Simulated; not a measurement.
Start from this file.

```
Hf S
1.0
     3.38143    0.00000    0.00000
    -1.69071    2.92840    0.00000
     0.00000    0.00000   11.74095
Hf S
4 2
Cartesian
  1.6907 0.9761 10.5637
  0.0000 1.9523 4.6932
  1.6907 0.9761 7.0477
  0.0000 1.9523 1.1773
  0.0000 0.0000 8.8057
  0.0000 0.0000 2.9352
```

Question: What would you see if this were drawn?

Answer: The formula is Hf2S. The structure has P6_3/mmc (No. 194) symmetry and a primitive hexagonal lattice. With Z = 2, the cell contains 4 Hf, 2 S. The neighbours of Hf are three Hf and three S (3.06 Å to Hf, 2.63 Å to S). Around each S lie six Hf in a trigonal prismatic arrangement at 2.63 Å. Some metal-metal contacts may not be counted. The bonds build a three-dimensional framework.

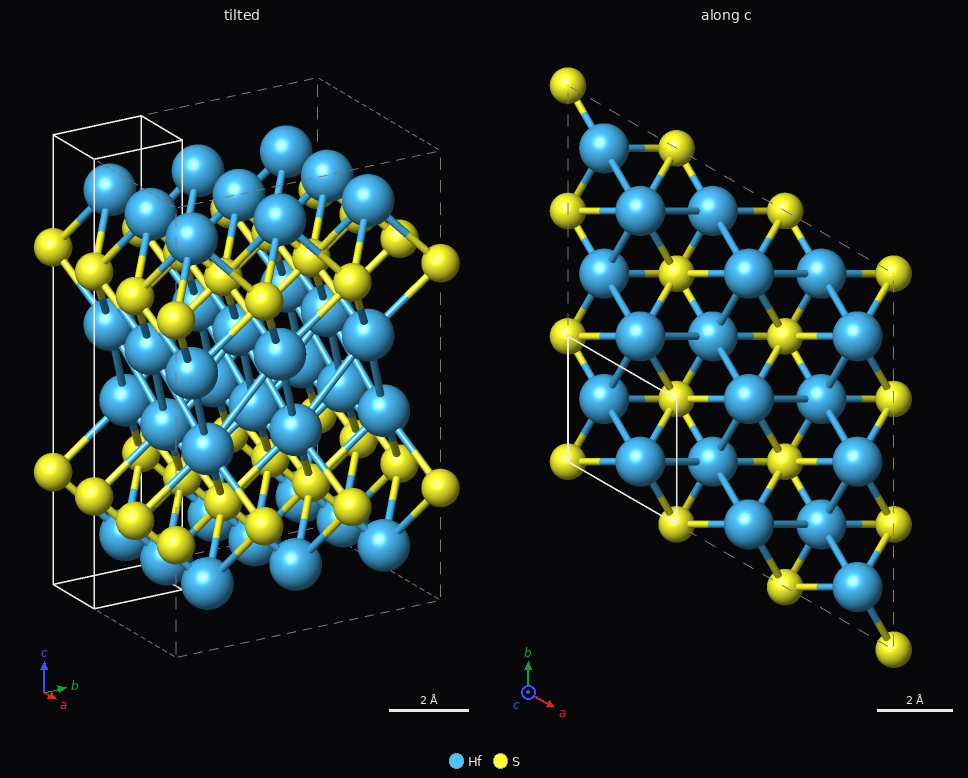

This ball-and-stick model is shown slightly off an axis and along the c axis. 3×3×1 cells are drawn; the solid outline is the conventional unit cell.

The cell started as a structure listed in the Materials Project. It was relaxed with the program, DFT r2SCAN, scalar-relativistic, plane waves, PAW.

Timing: a run of the r2SCAN cell relaxation behind this (6 atoms in its input) took 6.6 min (wall time) on one thread of Intel Xeon at 2.7 GHz, with a peak memory of 0.91 GiB. The host was shared, and the program was a development build.
